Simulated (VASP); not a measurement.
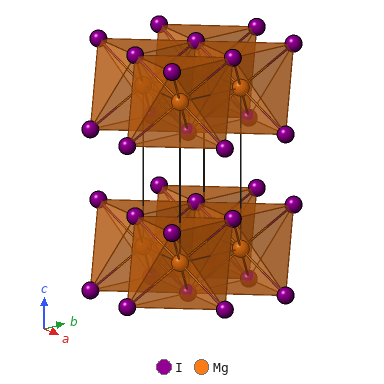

System: MgI₂, space group P-3m1 (No. 164). The picture shows the conventional cell.

Starting cell:
```
I Mg
1.0
     4.14000    0.00000    0.00000
    -2.07000    3.58535    0.00000
     0.00000    0.00000    6.88000
I Mg
2 1
Direct
  0.66667 0.33333 0.75000
  0.33333 0.66667 0.25000
  0.00000 0.00000 0.00000
```

Method: plane-wave DFT, no spin polarisation; energies at scaled volumes of the given cell, shape and fractions fixed, counted from the fit's minimum, third-order Birch-Murnaghan fit (VASP 6.6.1). Level: PBEsol.

| setting | value |
| --- | --- |
| k mesh | 8×8×4 |
| occupations | Fermi–Dirac |
| smearing width | 0.05 eV |
| potentials | VASP PAW PBE potentials, recommended |
| wave cutoff | 520 eV |

What does the calculation give for the energy and pressure against volume? The volume takes the values 32.00, 32.68, 33.36, 34.04, 34.72, 35.40, 36.08 Å³/atom.

A third-order Birch–Murnaghan fit gives V0 = 33.10 Å³/atom, B0 = 32 GPa and B′ = 4.5. The energy is 3.93 meV/atom at volume 32.00 Å³/atom and 22.86 meV/atom at 36.08 Å³/atom; the lowest computed point is at volume 33.36 Å³/atom (0.19 meV/atom). The pressure falls from 1.17 GPa at volume 32.00 Å³/atom to −2.27 GPa at 36.08 Å³/atom, and changes sign near 33.11 Å³/atom.

| volume (Å³/atom) | energy (meV/atom) | pressure (GPa) |
| --- | --- | --- |
| 32.00 | 3.93 | 1.17 |
| 32.68 | 0.56 | 0.42 |
| 33.36 | 0.19 | −0.25 |
| 34.04 | 2.51 | −0.84 |
| 34.72 | 7.23 | −1.37 |
| 35.40 | 14.09 | −1.85 |
| 36.08 | 22.86 | −2.27 |

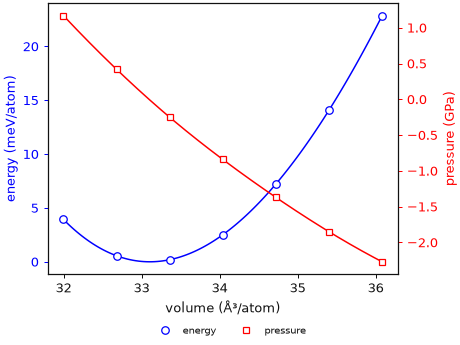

Limits of the calculation: the atomic fractions, and in a volume scan the shape, are frozen while scaling, which makes layered, chain and framework solids too stiff.

Wall-clock times with 3 atoms in the input: PBEsol single point, 37 s; PBEsol equation of state (7 runs), 34 s to 4.4 min each. They ran on one MPI rank of Intel Xeon Platinum 8488C (Sapphire Rapids). Launch command: `mpirun -np 1 vasp_std > vasp.out`. Each time covers all that its run computed. The hosts were shared, so the times are rough.
